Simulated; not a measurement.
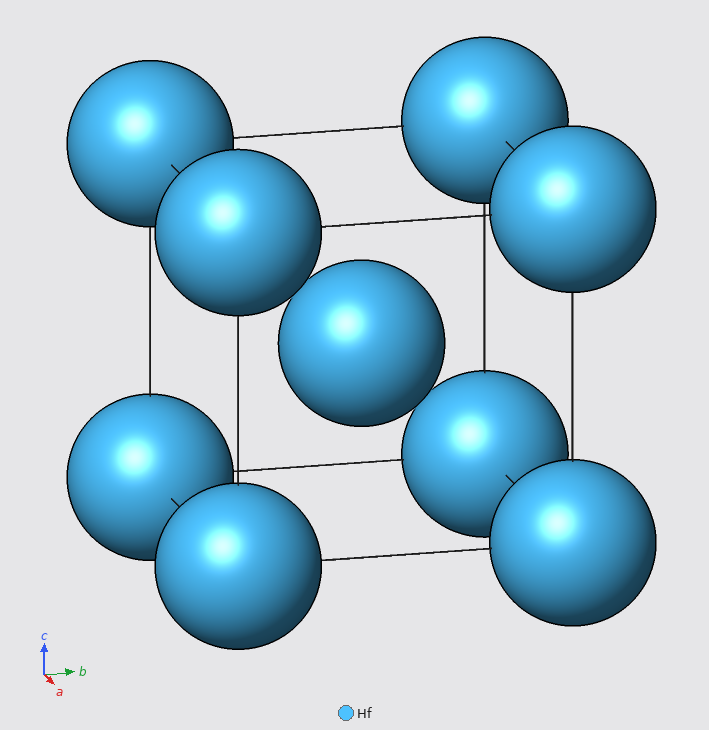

Spheres-only model, viewed slightly off an axis. Thin lines show the conventional unit cell, with boundary atoms drawn in all their periodic places.

Question: What is the number of atoms per cell?

Answer: 2 (hafnium), counting shared atoms by their share.

Question: Which of the Bravais lattices applies?

Answer: Body-centred cubic.

Question: Give the space group.

Answer: Im-3m (No. 229), with Hf on 2a.

Question: Identify the structure type.

Answer: Body-centred cubic (W type).

The cell started as a structure as deposited in the Crystallography Open Database. Earlier steps of the study may have refined or changed the cell and positions. An electronic-structure calculation with the program was run on it.

At this level of theory the cell isn't at rest (stretched, at -6 GPa), so its distances can differ from those at equilibrium, the more so the softer the solid.

Timing: a run of the r2SCAN single point behind this needed 2.3 s of wall time on one thread of Arm Neoverse V2, with a peak memory of 0.33 GiB. The host was shared with other jobs. The program was a development build.
